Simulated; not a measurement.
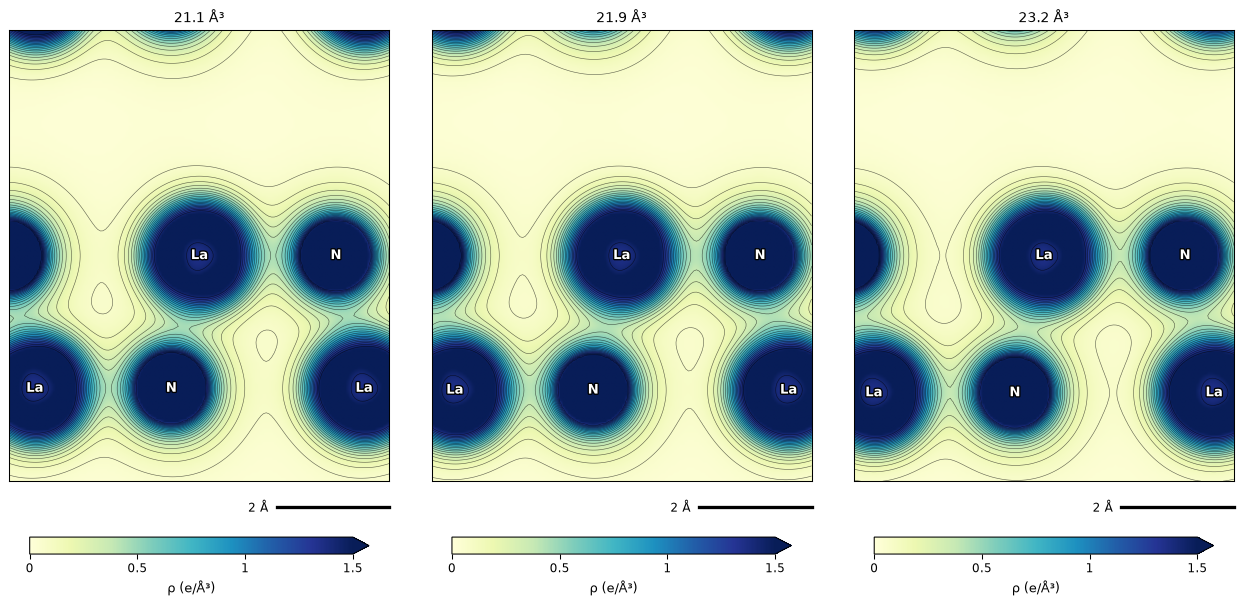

LaN. The valence charge density (pseudo) of cells scaled evenly to different volumes (given per atom above each panel), on the (110) plane of each (indices in the axes of the cell below), at one length scale and on one colour scale.

A structure from a database of computed crystals, not necessarily the ambient phase.

All numbers below come from an electronic-structure code, Kohn-Sham DFT of a periodic cell, LDA, built-in PAW.

In a PAW calculation such maps are meaningful between the atoms, not at the nuclei.

The largest cell:

```
La N
1.0
     4.21735    0.00000    0.00000
    -2.10867    3.65233    0.00000
     0.00000    0.00000    6.03875
La N
2 2
Direct
  0.66667 0.33333 0.49755
  0.33333 0.66667 0.99755
  0.66667 0.33333 0.91245
  0.33333 0.66667 0.41245
```

| volume (Å³/atom) | La–N contact in the plane (Å) | ρ at its midpoint (e/Å³) | pressure (GPa) | gap on the mesh (eV) | 
| --- | --- | --- | --- | --- |
| 21.06 | 2.408 | 0.492 | −0.7 | 0.92 | 
| 21.94 | 2.441 | 0.463 | −4.6 | 0.99 | 
| 22.82 | 2.473 | ? | ? | ? | 
| 23.25 | 2.489 | 0.423 | −9.1 | 1.06 | 

What values belong in the row with question marks?

Over the known rows ln ρ falls by 1.87 per Å of La–N distance (a least-squares line), which gives 0.436 e/Å³ at 2.473 Å; the calculation gives 0.436 e/Å³. For the pressure, a straight line in volume between the neighbouring rows gives −7.6 GPa; the calculation gives −7.8. For the gap on the mesh, a straight line in volume between the neighbouring rows gives 1.04 eV; the calculation gives 1.04.

Cost: 4 timed runs behind this (LDA single point; inputs of 4 atoms) took 4.2 to 5.3 s of wall time each, on 2 threads of Arm Neoverse V1. Launch command: `dft run input.yaml --threads 2 --pin off --max-ram 5632MiB --backend cpu --events-out ev --progress --plain --runs-dir out`. The hosts were shared, and the program was a development build.
